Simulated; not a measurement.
## Single-point calculation of LaFeO₃ (part 1 of 2)

System: LaFeO₃ (R-3c, 10 atoms in the cell).
Method: DFT PBEsol+U, scalar-relativistic, plane waves, PAW, Ueff = 5.3 eV on Fe d, spin-polarised.

The structure derives from an entry of the Crystallography Open Database. Figures and captions count atoms from 1; the log counts them from 0 in places.

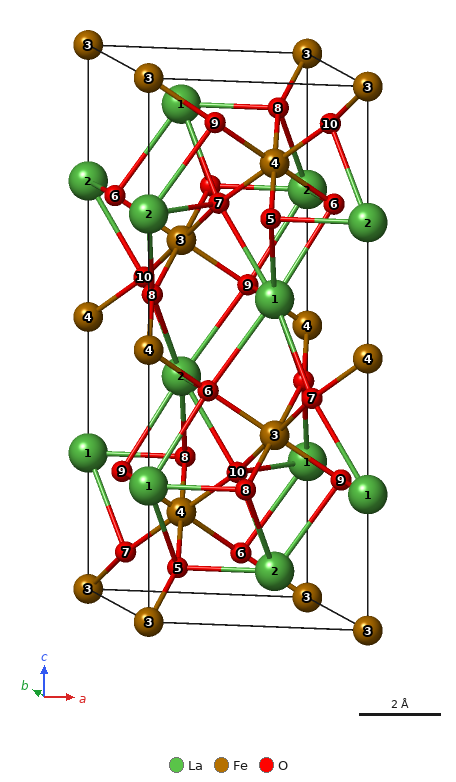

The structure as given in the input (ball-and-stick view of the cell 3 times as large as that of the calculation, set on its symmetry axes, seen slightly off an axis; atoms are numbered from 1 in the order of the input). An atom can appear more than once, as a periodic image.

### Key numbers

```json
{"quantity": "outcome", "value": "converged"}
{"quantity": "space group (tolerance 0.01 Å)", "value": "R-3c (167)"}
{"quantity": "electrons treated", "value": "90"}
{"quantity": "free energy", "value": "−24589.3931 eV"}
{"quantity": "Fermi energy", "value": "12.642 eV"}
{"quantity": "gap on the k-point mesh", "value": "0.97 eV"}
{"quantity": "net moment of the cell", "value": "10.00 μB"}
{"quantity": "integrated absolute moment", "value": "10.01 μB"}
{"quantity": "pressure", "value": "−7.72 GPa"}
{"quantity": "largest force (length of the vector)", "value": "0.488 eV/Å"}
{"quantity": "hardware", "value": "8 threads of Intel Xeon @ 2.50GHz (Skylake/Cascade Lake), 64 GiB of memory available, shared host"}
{"quantity": "wall time", "value": "14 s (CPU time 95 s)"}
{"quantity": "peak memory", "value": "1.1 GiB"}
```

The electronic state found may not be the lowest one. The cell is under a tension of 7.7 GPa at this level, so it is not at its equilibrium volume.

### The input
```yaml
crystal:
  lattice:
    - [2.82370945, 1.63026941, 4.57609327]
    - [-2.82370945, 1.63026941, 4.57609327]
    - [0.0, -3.26053883, 4.57609327]
  atoms:
    - { symbol: La, position: [0.25, 0.25, 0.25] }
    - { symbol: La, position: [0.75, 0.75, 0.75] }
    - { symbol: Fe, position: [0.0, 0.0, 0.0], spin: 5.0 }
    - { symbol: Fe, position: [0.5, 0.5, 0.5], spin: 5.0 }
    - { symbol: O, position: [0.30791, 0.19209, 0.75] }
    - { symbol: O, position: [0.75, 0.30791, 0.19209] }
    - { symbol: O, position: [0.19209, 0.75, 0.30791] }
    - { symbol: O, position: [0.69209, 0.80791, 0.25] }
    - { symbol: O, position: [0.25, 0.69209, 0.80791] }
    - { symbol: O, position: [0.80791, 0.25, 0.69209] }
basis:
  ecutwfc: 420
kpoints:
  mp_grid: { grid: [6, 6, 6] }
hamiltonian:
  xc: pbesol
  hubbard: { sites: [{ species: Fe, l: d, u_eff: 5.3 }] }
scf:
  occupations: { method: gaussian, width: 0.1 }
  lower_state_search: "off"
output:
  forces: true
  stress: true
  eigenvalues: true
  populations: true
magnetization:
  spin_polarized: true
```

Launch command:
```bash
dft run input.yaml --threads 8 --pin off --max-ram 14336MiB --backend cpu --events-out ev --progress --plain --runs-dir out
```

### What the program printed
```
La: projections on atomic orbitals take those of the free atom [Kr 4d10] 4f0 5s2 5p6 5d1 6s2, of charge +0.00 (hamiltonian.pseudopotentials.projection_atoms); the dataset's partial waves leave at most 1.9e-5 of an orbital's norm unspanned inside its sphere
Fe: projections on atomic orbitals take those of the free atom [Ne] 3s2 3p6 3d6 4s2, of charge +0.00 (hamiltonian.pseudopotentials.projection_atoms); the dataset's partial waves leave at most 1.1e-6 of an orbital's norm unspanned inside its sphere
O: projections on atomic orbitals take those of the free atom [He] 2s2 2p4, of charge +0.00 (hamiltonian.pseudopotentials.projection_atoms); the dataset's partial waves leave at most 1.9e-8 of an orbital's norm unspanned inside its sphere
Engine: dft, x86_64-unknown-linux-gnu
Pseudopotentials: kind: paw
Pseudopotential: La, paw, valence charge 11, recommended cutoff 420 eV (normal), La.paw
Pseudopotential: Fe, paw, valence charge 16, recommended cutoff 420 eV (normal), Fe.paw
Pseudopotential: O, paw, valence charge 6, recommended cutoff 420 eV (normal), O.paw
Functional definition: PBEsol
  exchange = pbesol_x
  correlation = pbesol_c
Crystal: 10 atoms, lattice volume = 126.394 Å³
Basis set: ecut = 420 eV, 2445 PW (Γ), exchange–correlation on 80×80×80 points (8 copies of the dense FFT grid, shifted against one another)
Bands: 60, of which v1, the nominal top of the filled ones, is band 45 counted from 1 (44 counted from 0)
Symmetry: 12 space group operations
Space group: R-3c (ITA 167), of the structure as read, at distance tolerance 5.0e-5 Å
Magnetic group: BNS 167.103 (UNI 1333), of the structure as read, at distance tolerance 5.0e-5 Å
k-points: 32 of 216
Non-local potential: La, projectors of the file, l = 0: 3, l = 1: 2, l = 2: 2, l = 3: 3
Non-local potential: Fe, projectors of the file, l = 0: 3, l = 1: 2, l = 2: 3, l = 3: 1
Non-local potential: O, projectors of the file, l = 0: 2, l = 1: 2, l = 2: 1
PAW form: soft (Blöchl's): semilocal exchange-correlation on the pseudo side does not see the compensation charge
PAW frozen core: La, regenerated for the run's functional, and the local potential with it (the file was generated under x = pbe(κ = 0.804, μ = 0.2195149727645171), c = pbe(β = 0.06672455060314922))
PAW frozen core: Fe, regenerated for the run's functional, and the local potential with it (the file was generated under x = pbe(κ = 0.804, μ = 0.2195149727645171), c = pbe(β = 0.06672455060314922))
PAW frozen core: O, regenerated for the run's functional, and the local potential with it (the file was generated under x = pbe(κ = 0.804, μ = 0.2195149727645171), c = pbe(β = 0.06672455060314922))
PAW one-centre angular grid: La, 590 points (default); XC on 64 Gauss nodes
PAW one-centre angular grid: Fe, 590 points (default); XC on 64 Gauss nodes
PAW one-centre angular grid: O, 110 points (default); XC on 64 Gauss nodes
Initial density: superposition of atomic densities (chi_scale 0.1, normalization cell, long waves kept (reshape's long-wave potential 0.00 eV rms))
Starting moments: Σ|m| = 10 μB on 2 of 10 sites
Initial wavefunctions: pseudopotential atomic-orbital guess
Functional: x = pbesol(κ = 0.804, μ = 0.12345679012345678), c = pbesol(β = 0.046)
SCF iter   1: F=—  HF=-24589.001840 eV  |F-HF|=—  |Δ(HF+E_count)|=         —  Δρ=3.68e-2 (↑2.72e-2 ↓3.68e-2)  dr2=5.18e0  dr2_m=1.79e-1  M=10.000 μB ∫|m|=10.000 μB  β_m=0.30  ethr=3.10e-3  ⟨swp⟩=4.1  Hψ=11832  notcnv=0
preconditioner: auto → Resta (q_TF=auto, 2.578 Å⁻¹)  ε∞=8.7  [insulator: Δε(μ)=0.497 eV  Ē_g=9.967 eV  σ=0.100 eV  W_gap=1.00  n_scr=26 (ndim 8)  ℏωp=27.6 eV  f_vac=0.000  D(μ)=0.00/eV (n_scr^D=0)  ε∞_Penn≈8.7]
spin=Collinear: Resta preconditioning applied to the charge; magnetization (m = ρ↑ − ρ↓) channel mixes plain (no charge-response kernel on spin).
SCF iter   2: F=—  HF=-24588.994705 eV  |F-HF|=—  |Δ(HF+E_count)|=   7.13e-3  Δρ=2.15e-2 (↑1.67e-2 ↓2.15e-2)  dr2=1.63e0  dr2_m=1.14e-1  M=10.000 μB ∫|m|=10.000 μB  β_m=0.30  ethr=3.10e-3  ⟨swp⟩=2.6  Hψ=6116  notcnv=0  defer=221
SCF iter   3: F=—  HF=-24589.135424 eV  |F-HF|=—  |Δ(HF+E_count)|=   1.41e-1  Δρ=1.29e-2 (↑1.19e-2 ↓1.29e-2)  dr2=4.44e-1  dr2_m=9.04e-2  M=10.000 μB ∫|m|=10.000 μB  β_m=0.30  ethr=1.81e-3  ⟨swp⟩=3.2  Hψ=7752  notcnv=0  defer=297
SCF iter   4: F=—  HF=-24589.209386 eV  |F-HF|=—  |Δ(HF+E_count)|=   7.40e-2  Δρ=1.01e-2 (↑8.70e-3 ↓1.01e-2)  dr2=2.62e-2  dr2_m=9.24e-2  M=10.000 μB ∫|m|=10.000 μB  β_m=0.30  ethr=4.93e-4  ⟨swp⟩=3.8  Hψ=8951  notcnv=0  defer=323
SCF iter   5: F=—  HF=-24589.293066 eV  |F-HF|=—  |Δ(HF+E_count)|=   8.37e-2  Δρ=8.19e-3 (↑6.47e-3 ↓8.19e-3)  dr2=8.00e-3  dr2_m=6.00e-2  M=10.000 μB ∫|m|=10.000 μB  β_m=0.30  ethr=2.91e-5  ⟨swp⟩=2.4  Hψ=6656  notcnv=0  defer=322
SCF iter   6: F=—  HF=-24589.338208 eV  |F-HF|=—  |Δ(HF+E_count)|=   4.51e-2  Δρ=5.88e-3 (↑5.88e-3 ↓5.53e-3)  dr2=1.37e-3  dr2_m=3.72e-2  M=10.000 μB ∫|m|=10.001 μB  β_m=0.30  ethr=8.89e-6  ⟨swp⟩=2.3  Hψ=7078  notcnv=0  defer=322
SCF iter   7: F=—  HF=-24589.362117 eV  |F-HF|=—  |Δ(HF+E_count)|=   2.39e-2  Δρ=5.29e-3 (↑4.30e-3 ↓5.29e-3)  dr2=3.90e-3  dr2_m=2.62e-2  M=10.000 μB ∫|m|=10.002 μB  β_m=0.30  ethr=1.53e-6  ⟨swp⟩=2.3  Hψ=7164  notcnv=0  defer=319
SCF iter   8: F=—  HF=-24589.375502 eV  |F-HF|=—  |Δ(HF+E_count)|=   1.34e-2  Δρ=4.20e-3 (↑3.41e-3 ↓4.20e-3)  dr2=2.73e-3  dr2_m=1.65e-2  M=10.000 μB ∫|m|=10.003 μB  β_m=0.30  ethr=1.53e-6  ⟨swp⟩=2.0  Hψ=6282  notcnv=0  defer=317
SCF iter   9: F=—  HF=-24589.385303 eV  |F-HF|=—  |Δ(HF+E_count)|=   9.80e-3  Δρ=3.74e-3 (↑3.74e-3 ↓1.49e-3)  dr2=1.23e-2  dr2_m=6.55e-3  M=10.000 μB ∫|m|=10.004 μB  β_m=1.00  ethr=1.53e-6  ⟨swp⟩=2.8  Hψ=7238  notcnv=0  defer=317
SCF iter  10: F=—  HF=-24589.388751 eV  |F-HF|=—  |Δ(HF+E_count)|=   3.45e-3  Δρ=1.04e-3 (↑1.04e-3 ↓9.46e-4)  dr2=3.46e-5  dr2_m=1.13e-3  M=10.000 μB ∫|m|=10.007 μB  β_m=0.30  ethr=1.53e-6  ⟨swp⟩=2.3  Hψ=7038  notcnv=0  defer=313
SCF iter  11: F=—  HF=-24589.390431 eV  |F-HF|=—  |Δ(HF+E_count)|=   1.68e-3  Δρ=1.02e-3 (↑8.18e-4 ↓1.02e-3)  dr2=6.48e-5  dr2_m=9.71e-4  M=10.000 μB ∫|m|=10.008 μB  β_m=0.30  ethr=3.84e-8  ⟨swp⟩=2.4  Hψ=6828  notcnv=0  defer=314
Mixer restart at iter 11: flushing history
spin-set hold released at iteration 11 (site moments contracting): the magnetisation degrees of freedom join the quasi-Newton model from the next iteration; the mixer history was flushed
SCF iter  12: F=—  HF=-24589.391493 eV  |F-HF|=—  |Δ(HF+E_count)|=   1.06e-3  Δρ=9.24e-4 (↑6.92e-4 ↓9.24e-4)  dr2=1.12e-4  dr2_m=7.48e-4  M=10.000 μB ∫|m|=10.009 μB  β_m=0.58  ethr=3.84e-8  ⟨swp⟩=2.1  Hψ=6007  notcnv=0  defer=314
SCF iter  13: F=—  HF=-24589.393121 eV  |F-HF|=—  |Δ(HF+E_count)|=   1.63e-3  Δρ=2.65e-4 (↑2.65e-4 ↓1.43e-4)  dr2=4.39e-5  dr2_m=3.63e-5  M=10.000 μB ∫|m|=10.012 μB  β_m=0.71  ethr=3.84e-8  ⟨swp⟩=3.0  Hψ=7566  notcnv=0  defer=314
SCF iter  14: F=—  HF=-24589.393132 eV  |F-HF|=—  |Δ(HF+E_count)|=   1.17e-5  Δρ=1.73e-4 (↑5.12e-5 ↓1.73e-4)  dr2=5.90e-5  dr2_m=5.41e-6  M=10.000 μB ∫|m|=10.013 μB  β_m=0.62  ethr=3.84e-8  ⟨swp⟩=2.0  Hψ=6547  notcnv=0  defer=314
SCF iter  15: F=—  HF=-24589.393121 eV  |F-HF|=—  |Δ(HF+E_count)|=   1.16e-5  Δρ=4.55e-5 (↑2.49e-5 ↓4.55e-5)  dr2=2.24e-6  dr2_m=6.34e-7  M=10.000 μB ∫|m|=10.013 μB  β_m=0.81  ethr=3.84e-8  ⟨swp⟩=2.3  Hψ=6272  notcnv=0  defer=314
SCF iter  16: F=—  HF=-24589.393122 eV  |F-HF|=—  |Δ(HF+E_count)|=   9.26e-7  Δρ=1.97e-5 (↑9.96e-6 ↓1.97e-5)  dr2=5.59e-7  dr2_m=9.21e-8  M=10.000 μB ∫|m|=10.013 μB  β_m=0.91  ethr=2.49e-9  ⟨swp⟩=2.0  Hψ=4994  notcnv=0  defer=314
SCF iter  17: F=-24589.393122 eV  HF=-24589.393122 eV  |F-HF|=5.13e-9  |Δ(HF+E_count)|=   8.14e-9  Δρ=3.16e-6 (↑1.99e-6 ↓3.16e-6)  dr2=1.46e-8  dr2_m=3.56e-9  M=10.000 μB ∫|m|=10.013 μB  ethr=1.11e-10  ⟨swp⟩=8.8  Hψ=17720  notcnv=0
the search or the solves at the SCF's close seem to have found levels that the self-consistency loop had missed (the run counts 3). By its estimate they hold under 1e-12 electrons; where the run keeps them, the occupations were computed again with them
SCF 1 converged in 17 iterations: F = -24589.393122 eV  dr2 = 1.46e-8
  greatest PAW one-centre occupation: 1.002 electrons in one spin orbital (limit 2), on the Fe atom at site 2 (counted from 0), in its partial waves of l = 1
```

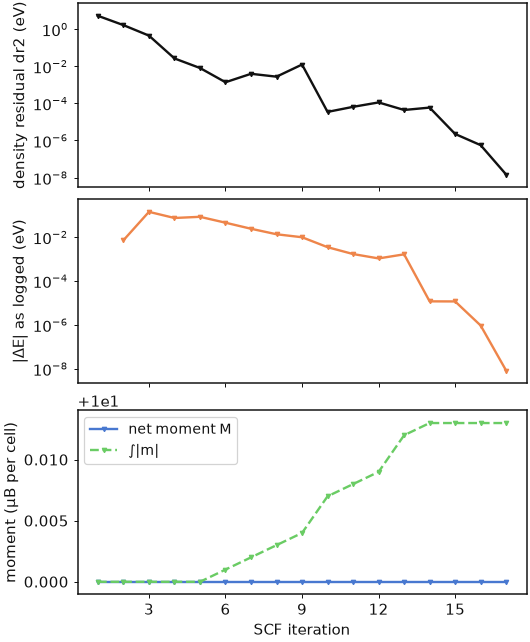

Convergence of the self-consistent field: density residual dr2, size of the energy change and magnetic moment against the SCF iteration. The residual falls unevenly and jumps up by a factor of two or more 2 times on the way down. The net moment stays at 10.0 μB per cell.

```
SCF converged after 17 iterations
Magnetization: 10.0000 μB (50.0000 up, 40.0000 down)
Absolute magnetization: 10.0133 μB (∫|ρ↑−ρ↓|, with the PAW one-centre terms)
Spin contamination: 0.0100 ħ² per cell (⟨S²⟩ above its minimum at these occupations)
Per-site moments (μB) at R_I (Å): [(0.0047662631174793, 1.0298753120838104), (0.0047662631174791295, 1.0298753120838102), (4.000089488588869, 0.8325476571694623), (4.000089488588861, 0.8325476571694622), (0.19423182069505304, 0.8325476571694623), (0.1942318206950536, 0.8325476571694623), (0.19423182069505346, 0.8325476571694622), (0.19423182069505346, 0.8325476571694626), (0.19423182069505346, 0.8325476571694623), (0.19423182069505326, 0.8325476571694623)]
Free energy (F): -24589.393122 eV
Harris-Foulkes:  -24589.393122 eV  (|F-HF|=5.13e-9)
Internal energy: -24589.393122 eV  (E = F + TS)
E sigma→0 (E₀):  -24589.393122 eV
Fermi energy:    12.641627 eV
```
